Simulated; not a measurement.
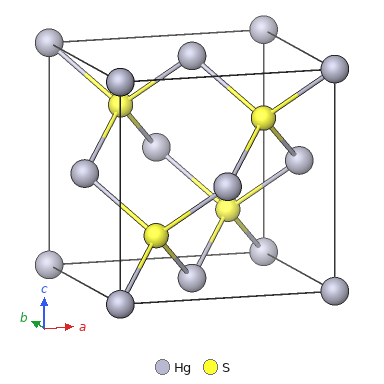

System: HgS, space group F-43m (No. 216). The picture shows the conventional cell.

Structure:
```
Hg S
1.0
     0.00000    2.92900    2.92900
     2.92900    0.00000    2.92900
     2.92900    2.92900    0.00000
Hg S
1 1
Cartesian
  0.0000 0.0000 0.0000
  4.3935 4.3935 4.3935
```

One of the inputs:
```
crystal:
  lattice:
    - [0.0, 2.929, 2.929]
    - [2.929, 0.0, 2.929]
    - [2.929, 2.929, 0.0]
  atoms:
    - { symbol: Hg, position: [0.0, 0.0, 0.0] }
    - { symbol: S, position: [0.75, 0.75, 0.75] }
kpoints:
  mp_grid: { grid: [8, 8, 8] }
  band_path:
    path:
      - [0.0, 0.0, 0.0]
      - [-0.5, -0.5, 0.0]
      - [-0.375, -0.375, 0.25]
      - [-0.375, 0.0, 0.375]
      - [0.0, 0.0, 0.0]
      - [0.0, 0.0, 0.5]
      - [-0.5, -0.25, 0.25]
      - [-0.5, -0.5, 0.0]
    npoints: 14
scf:
  occupations: { method: fermi_dirac, width: 0.02 }
hamiltonian:
  xc: pbesol
  pseudopotentials: { kind: all_electron, lapw: { basis_error: 0.001 } }
output:
  forces: true
  stress: true
  eigenvalues: true
  fatbands: true
  populations: true
  dos: { projected: true, de: 0.2, e_range: [-14, 8] }
```

Run as:
```bash
dft run input.yaml --threads 1 --pin off --max-ram 3072MiB --backend cpu --events-out ev --progress --plain --runs-dir out
```

Computed with an electronic-structure code: periodic Kohn-Sham DFT of a crystal at fixed atoms, scaled to the stated factor times the given cell; pressure positive in compression, energy less spherical unpolarised free atoms. Level: PBEsol, no spin-orbit coupling.

```
           setting              value
            method  all-electron LAPW
        relativity             scalar
            k mesh              8×8×8
       occupations        Fermi–Dirac
    smearing width            0.02 eV
basis error target       1 (meV/atom)
           nucleus           Gaussian
```

V(given) is 25.13 Å³/atom.

Predict the energy less free atoms and pressure against V/V(given). The V/V(given) takes the values 0.94, 0.98, 1.00, 1.01, 1.04.

A third-order Birch–Murnaghan fit gives V0 = 25.37 Å³/atom, B0 = 60.5 GPa and B′ = 4.8. The energy less free atoms is −2.6205 eV/atom at V/V(given) 0.94 and −2.6426 eV/atom at 1.04; the lowest computed point is at V/V(given) 1.01 (−2.6467 eV/atom), and no other minimum shows. The pressure falls from 5.140 GPa at V/V(given) 0.94 to −1.660 GPa at 1.04, and changes sign near 1.01.

| V/V(given) | energy less free atoms (eV/atom) | pressure (GPa) |
| --- | --- | --- |
| 0.94 | −2.6205 | 5.140 |
| 0.98 | −2.6423 | 1.935 |
| 1.00 | −2.6462 | 0.593 |
| 1.01 | −2.6467 | −0.021 |
| 1.04 | −2.6426 | −1.660 |

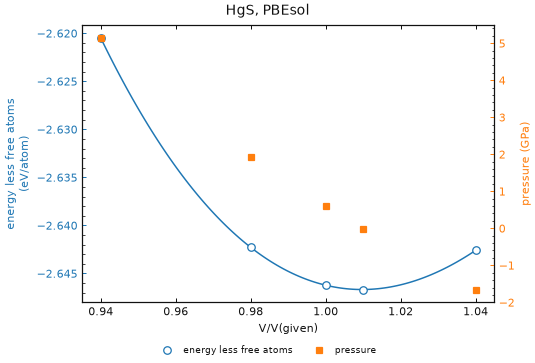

Keep in mind: no spin-orbit coupling on heavy atoms.

Cost: 5 timed runs behind this (inputs of 2 atoms) needed 22 to 41 s of wall time each (median 23 s), on one thread of Arm Neoverse V2. The hosts were shared with other jobs. The program was a development build.
